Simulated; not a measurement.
**Band-structure calculation, with input and output: Ta3O7F (part 2 of 2)**

The same run, continued: Ta3O7F (11 atoms in the cell); DFT, PBE0, plane waves, PAW, no spin polarisation; cutoff 420 eV, 4×4×4 k-mesh, fixed occupations. The structure derives from a Materials Project entry. The geometry comes from this level: r2SCAN.

Geometry of the input (Å; fractional positions):
```
3.2212  -5.3549  0.0000
3.2212  5.3549  0.0000
0.0000  0.0000  3.8430
Ta 0.0000  0.0000  0.0000
Ta 0.6980  0.3020  0.0000
Ta 0.3020  0.6980  0.0000
O  0.3376  0.0451  0.0000
O  0.0451  0.3376  0.0000
O  0.0000  0.0000  0.5000
O  0.6853  0.3147  0.5000
O  0.3147  0.6853  0.5000
O  0.6624  0.9549  0.0000
O  0.9549  0.6624  0.0000
F  0.5000  0.5000  0.0000
```

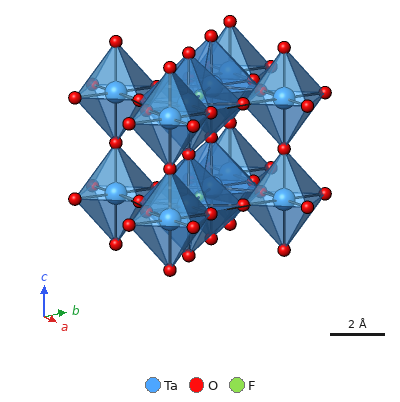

**Figure 1.** The structure (polyhedral view of the cell of the calculation, seen slightly off an axis; polyhedra are completed across the faces of the cell).

### Output, continued
```
SCF iter   1: F=—  HF=-34582.922733 eV  |F-HF|=—  |Δ(HF+E_count)|=         —  Δρ=1.37e-2  dr2=3.92e-1  ethr=2.39e-6  ⟨swp⟩=7.0  Hψ=5546  notcnv=0
preconditioner: auto → none  [insulator: Δε(μ)=4.881 eV  Ē_g=14.368 eV  n_scr=36 (ndim 8)  ℏωp=25.8 eV  f_vac=0.100]
SCF iter   2: F=—  HF=-34582.806935 eV  |F-HF|=—  |Δ(HF+E_count)|=   1.16e-1  Δρ=9.81e-3  dr2=7.24e-2  ethr=2.39e-6  ⟨swp⟩=5.8  Hψ=4890  notcnv=0
SCF iter   3: F=—  HF=-34582.845866 eV  |F-HF|=—  |Δ(HF+E_count)|=   3.89e-2  Δρ=3.72e-3  dr2=1.54e-2  ethr=2.39e-6  ⟨swp⟩=4.9  Hψ=3920  notcnv=0
SCF iter   4: F=—  HF=-34582.840483 eV  |F-HF|=—  |Δ(HF+E_count)|=   5.38e-3  Δρ=1.45e-3  dr2=2.55e-3  ethr=2.39e-6  ⟨swp⟩=4.0  Hψ=3449  notcnv=0
SCF iter   5: F=—  HF=-34582.848933 eV  |F-HF|=—  |Δ(HF+E_count)|=   8.45e-3  Δρ=1.81e-3  dr2=4.39e-3  ethr=1.32e-6  ⟨swp⟩=4.0  Hψ=3269  notcnv=0
SCF iter   6: F=—  HF=-34582.847653 eV  |F-HF|=—  |Δ(HF+E_count)|=   1.28e-3  Δρ=2.86e-4  dr2=7.09e-5  ethr=1.32e-6  ⟨swp⟩=4.0  Hψ=3233  notcnv=0
SCF iter   7: F=—  HF=-34582.847822 eV  |F-HF|=—  |Δ(HF+E_count)|=   1.68e-4  Δρ=2.17e-4  dr2=5.47e-5  ethr=6.09e-8  ⟨swp⟩=4.0  Hψ=3001  notcnv=0
SCF iter   8: F=-34582.847826 eV  HF=-34582.847806 eV  |F-HF|=2.06e-5  |Δ(HF+E_count)|=   1.59e-5  Δρ=3.02e-5  dr2=2.14e-6  ethr=6.07e-8  ⟨swp⟩=3.0  Hψ=2670  notcnv=0
SCF 2 stopped early in 8 iterations: F = -34582.847826 eV  dr2 = 2.14e-6
  Residual-converged pass: ⟨swp⟩=3.9  Hψ=3760  notcnv=0  max |occ|·‖R‖ = 6.5e-6 eV (tolerance 6.7e-6 eV)  dr2=2.09e-6  dr2_onsite=8.34e-8  max |Δocc| = 0.0e0
  greatest PAW one-centre occupation: 0.997 electrons in one spin orbital (limit 2), on the Ta atom at site 2 (counted from 0), in its partial waves of l = 0
hybrid outer 1: dexx = +7.516e-2 eV, tail = 8.26e-5 eV
Frozen-core exchange: fock
SCF iter   1: F=—  HF=-34582.847126 eV  |F-HF|=—  |Δ(HF+E_count)|=         —  Δρ=7.46e-5  dr2=5.56e-6  ethr=4.69e-7  ⟨swp⟩=3.0  Hψ=2618  notcnv=0
preconditioner: auto → none  [insulator: Δε(μ)=4.524 eV  Ē_g=14.062 eV  n_scr=36 (ndim 8)  ℏωp=25.8 eV  f_vac=0.103]
SCF iter   2: F=—  HF=-34582.847125 eV  |F-HF|=—  |Δ(HF+E_count)|=   7.66e-7  Δρ=2.86e-5  dr2=6.37e-7  ethr=5.30e-9  ⟨swp⟩=3.9  Hψ=3272  notcnv=0
SCF iter   3: F=—  HF=-34582.847127 eV  |F-HF|=—  |Δ(HF+E_count)|=   1.67e-6  Δρ=1.37e-5  dr2=1.56e-7  ethr=4.60e-10  ⟨swp⟩=4.5  Hψ=3306  notcnv=0
SCF iter   4: F=—  HF=-34582.847127 eV  |F-HF|=—  |Δ(HF+E_count)|=   3.07e-8  Δρ=5.46e-6  dr2=2.52e-8  ethr=1.60e-10  ⟨swp⟩=4.0  Hψ=2625  notcnv=0
SCF iter   5: F=—  HF=-34582.847127 eV  |F-HF|=—  |Δ(HF+E_count)|=   3.99e-8  Δρ=3.23e-6  dr2=8.77e-9  ethr=2.42e-11  ⟨swp⟩=5.1  Hψ=3191  notcnv=0
SCF iter   6: F=-34582.847127 eV  HF=-34582.847127 eV  |F-HF|=1.96e-10  |Δ(HF+E_count)|=   2.58e-9  Δρ=8.08e-7  dr2=5.90e-10  ethr=9.36e-12  ⟨swp⟩=3.1  Hψ=2711  notcnv=0
SCF 3 converged in 6 iterations: F = -34582.847127 eV  dr2 = 5.90e-10
  Residual-converged pass: ⟨swp⟩=3.0  Hψ=2658  notcnv=0  max |occ|·‖R‖ = 1.0e-6 eV (tolerance 1.0e-6 eV)  dr2=5.82e-10  dr2_onsite=9.58e-11  max |Δocc| = 0.0e0
hybrid outer 2: dexx = +2.093e-6 eV, tail = 2.70e-8 eV, Δε = 3.01e-3 eV (about 5.74e-5 eV left of the loop's levels), ΔF = 4.46e-3 eV/Å (tail 3.97e-4)
the search or the solves at the SCF's close seem to have found levels that the self-consistency loop had missed (the run counts 1). By its estimate they hold under 1e-12 electrons; where the run keeps them, the occupations were computed again with them
NSCF: frozen V_eff on 9 k-points
hybrid SCF converged: 2 outer / 14 inner (+4 warm-up), last move |dexx| = 2.09e-6 eV, tail = 2.70e-8 eV
Stability not checked: this state was not tested for a lower state beside it, because the functional holds exact exchange (a hybrid, or Hartree-Fock), whose exchange loop this test does not read (fock_operator; see scf.lower_state_search)
Free energy (F): -34582.847127 eV
Frozen-core exchange: fock
Harris-Foulkes:  -34582.847127 eV  (|F-HF|=1.96e-10)
Internal energy: -34582.847127 eV  (E = F + TS)
E sigma→0 (E₀):  -34582.847127 eV
Fermi energy:    7.092233 eV
--- Per-component energies (eV) ---
  E_band       = -925.008206
  E_kinetic    = 2525.801498
  E_local      = -5887.690504  (includes V_loc(G=0)·N_el)
  E_nonlocal   = 447.541370
  E_hartree    = 2116.515446
  E_xc         = -962.601347
  E_vxc        = -1056.097266  (∫ρ·V_xc dr)
  E_exx        = -307.766958  (= α·E_x^exact, valence–valence)
  E_paw        = -26468.911864  (= ΣΔE_a)
  E_vpaw       = -572.079813  (= ΣTr[D̂ρ^β])
  E_aug_tail   = 0.019615  (compensation charges beyond the density's cutoff)
  E_ewald      = -6035.445976
  E_core_change = -10.308408  (= ΣΔE_core)
  E_smearing   = -0.000000  (= −TS)
  E_closure    = 0.000000  (closes the sum)
  Σ components = -34582.847127   (vs F -34582.847127, Δ=0.00e0)
--- Forces (eV/Å), atoms counted from 1 ---
  atom   1  Ta    -0.00000000     0.00000000     0.00000000
  atom   2  Ta     0.00000000    -0.10242293     0.00000000
  atom   3  Ta     0.00000000     0.10242293     0.00000000
  atom   4  O     -0.06458590    -0.05238437     0.00000000
  atom   5  O     -0.06458590     0.05238437     0.00000000
  atom   6  O      0.00000000     0.00000000     0.00000000
  atom   7  O      0.00000000     0.04231942     0.00000000
  atom   8  O      0.00000000    -0.04231942     0.00000000
  atom   9  O      0.06458590     0.05238437     0.00000000
  atom  10  O      0.06458590    -0.05238437     0.00000000
  atom  11  F      0.00000000     0.00000000     0.00000000
  max |Σ_I F_I| component: 0.00e0 eV/Å
--- Stress (GPa, compression-positive) ---
       -0.770388       0.000000       0.000000
        0.000000      -0.556666       0.000000
        0.000000       0.000000      -2.088523
  P = ⅓ Tr σ = -1.1385 GPa (-11.385 kbar)
--- Band table (eV; the first three rows and the last of 21) ---
  k-point 0: bands = ["-63.9825", "-63.9751", "-63.7178", "-29.2694", "-29.2152", "-29.1587", "-29.0286", "-29.0083", "-28.9530", "-28.9047", "-28.8638", "-28.7483", "-17.6148", "-13.1658", "-11.8126", "-11.6790", "-11.6681", "-11.5082", "-11.3224", "-11.2937", "-0.4258", "-0.1113", "1.0692", "2.1766", "2.3812", "2.5761", "2.6571", "3.0069", "3.8434", "3.9871", "4.0317", "4.8208", "4.9887", "5.4081", "5.4261", "5.5864", "5.5952", "5.6409", "5.6459", "5.7258", "6.1515", "6.2240", "6.5443", "6.5922", "12.1752", "12.5229", "12.6315", "13.0205", "13.0854", "13.5174"]
  k-point 1: bands = ["-63.9819", "-63.9744", "-63.7172", "-29.2641", "-29.2097", "-29.1535", "-29.1085", "-29.0874", "-28.9475", "-28.8991", "-28.8584", "-28.8295", "-17.6079", "-13.0943", "-11.7978", "-11.3092", "-11.2812", "-10.9623", "-10.8977", "-10.7320", "-0.4077", "-0.0877", "1.0929", "2.1100", "2.2094", "2.4054", "2.4420", "2.6594", "2.6747", "2.9581", "3.1581", "3.2243", "3.2992", "3.6853", "4.1389", "4.9654", "5.2143", "5.3352", "5.7551", "5.8902", "5.9393", "6.4363", "6.5676", "6.6059", "13.0739", "13.6852", "13.8714", "13.9644", "14.3507", "14.5362"]
  k-point 2: bands = ["-63.9814", "-63.9739", "-63.7167", "-29.2587", "-29.2042", "-29.1876", "-29.1658", "-29.1482", "-28.9423", "-28.9099", "-28.8940", "-28.8536", "-17.6012", "-13.0473", "-11.7832", "-11.2963", "-11.2657", "-10.0709", "-9.9669", "-9.7722", "-0.3897", "-0.0684", "0.7985", "0.8854", "0.9689", "1.1260", "1.9128", "2.0002", "2.0397", "2.2629", "2.5169", "2.6795", "2.9870", "3.1148", "3.5662", "4.5934", "4.7425", "5.0892", "5.5710", "5.7796", "5.7957", "6.6991", "6.7436", "6.9494", "13.1598", "14.9512", "15.2069", "15.2417", "15.2767", "15.4466"]
  k-point 20: bands = ["-63.9812", "-63.9741", "-63.7168", "-29.2314", "-29.2083", "-29.1856", "-29.1670", "-29.1668", "-28.9225", "-28.9107", "-28.8894", "-28.8844", "-17.5735", "-12.4766", "-12.0799", "-11.8315", "-11.2703", "-10.0425", "-9.9817", "-9.7879", "0.6742", "0.7588", "0.8337", "0.8487", "0.8782", "0.9610", "1.4978", "1.5782", "1.7364", "2.0583", "2.7890", "3.4688", "3.6656", "3.7821", "4.0020", "4.1398", "4.2997", "4.4525", "4.5962", "5.3493", "5.8722", "6.2808", "6.2876", "7.0922", "12.8003", "14.4215", "14.5793", "15.0997", "15.1849", "15.4631"]
```

### File rho_z.tsv
```
# z_ang	rho[e/angstrom^3]
# format = dft-planar-average/11
# lattice	3.221227682	-5.354937751	0.000000000
# lattice	3.221227682	5.354937751	0.000000000
# lattice	0.000000000	0.000000000	3.842956711
# sites	11
# site	73	0.000000000	0.000000000	0.000000000
# site	73	3.221227682	-2.120553345	0.000000000
# site	73	3.221227682	2.120553345	0.000000000
# site	8	1.232573291	-1.566495011	0.000000000
# site	8	1.232573291	1.566495011	0.000000000
# site	8	0.000000000	0.000000000	1.921478356
# site	8	3.221227682	-1.984361031	1.921478356
# site	8	3.221227682	1.984361031	1.921478356
# site	8	5.209882074	1.566495011	0.000000000
# site	8	5.209882074	-1.566495011	0.000000000
# site	9	3.221227682	0.000000000	0.000000000
0.000000	1.821338e0
0.142332	1.725311e0
0.284663	1.450079e0
0.426995	1.066949e0
0.569327	6.978918e-1
0.711659	4.252352e-1
0.853990	2.631030e-1
0.996322	1.930119e-1
1.138654	1.847315e-1
1.280986	2.189962e-1
1.423317	2.964893e-1
1.565649	4.103523e-1
1.707981	5.244181e-1
1.850312	5.935275e-1
1.992644	5.935275e-1
2.134976	5.244181e-1
2.277308	4.103523e-1
2.419639	2.964893e-1
2.561971	2.189962e-1
2.704303	1.847315e-1
2.846635	1.930119e-1
2.988966	2.631030e-1
3.131298	4.252352e-1
3.273630	6.978918e-1
3.415962	1.066949e0
3.558293	1.450079e0
3.700625	1.725311e0
```

### Key numbers

```tsv
quantity	value
outcome	converged
space group (tolerance 0.01 Å)	Cmmm (65)
electrons treated	88
free energy	−34582.8471 eV
Fermi energy	7.092 eV
gap on the k-point mesh	4.52 eV
pressure	−1.14 GPa
largest force (length of the vector)	0.102 eV/Å
hardware	4 threads of Intel Xeon (Sapphire Rapids), 16 GiB of memory available, shared host
wall time	100 s (CPU time 5.9 min)
peak memory	3.2 GiB
```

The program warns: the exchange loop's threshold is looser than advised for the stress; the SCF threshold is looser than advised for the printed stress. Spin–orbit coupling is left out, which matters for Ta.
